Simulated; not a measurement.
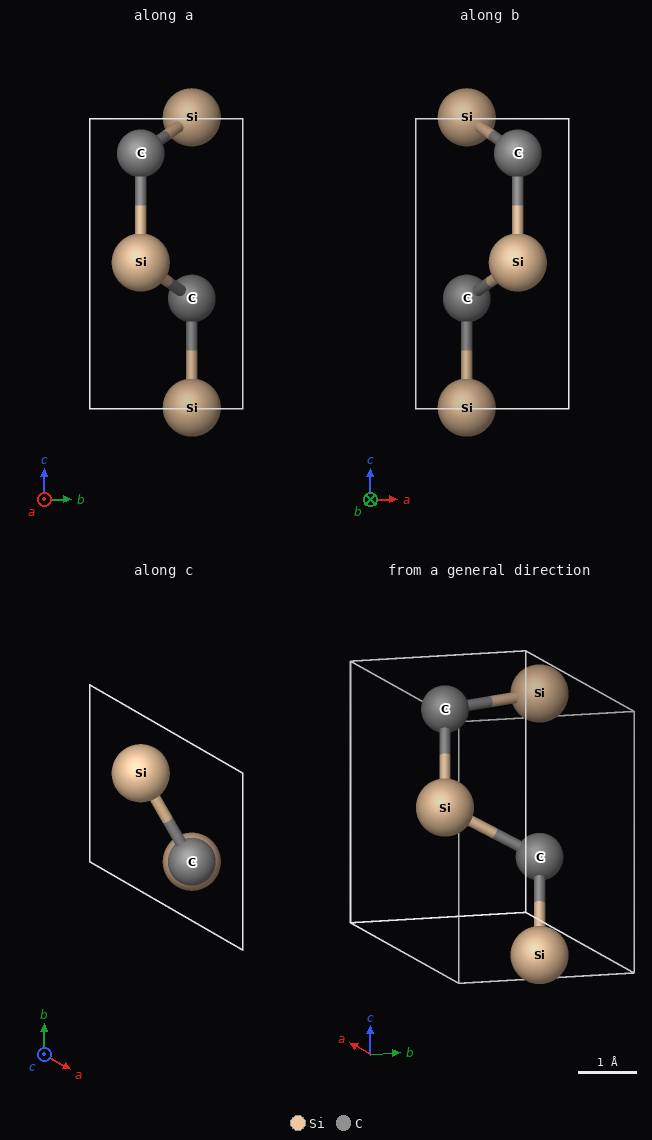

View along the a axis, along the b axis, along the c axis and from a general direction, drawn as a ball-and-stick model. The edges of the conventional unit cell are marked.

Treated as bonds: C–Si up to 2.17 Å (cut-off distances).

The composition is SiC.

Structure type?

Answer. Wurtzite.

In how many dimensions do the bonds extend?

Answer. The bonds build a three-dimensional framework.

The structure comes from a structure as deposited in the Crystallography Open Database. Earlier steps of the study, as a rule a relaxation of our own, may have changed the cell and positions, so they can lie some per cent off the listed ones. A calculation with the program used it as input.

Cost: the PBE phonon run behind this needed 13 s of wall time on 2 threads of Intel Xeon 6975P-C (Granite Rapids), with a peak memory of 0.5 GiB. The host was shared with other jobs. The program was a development build.
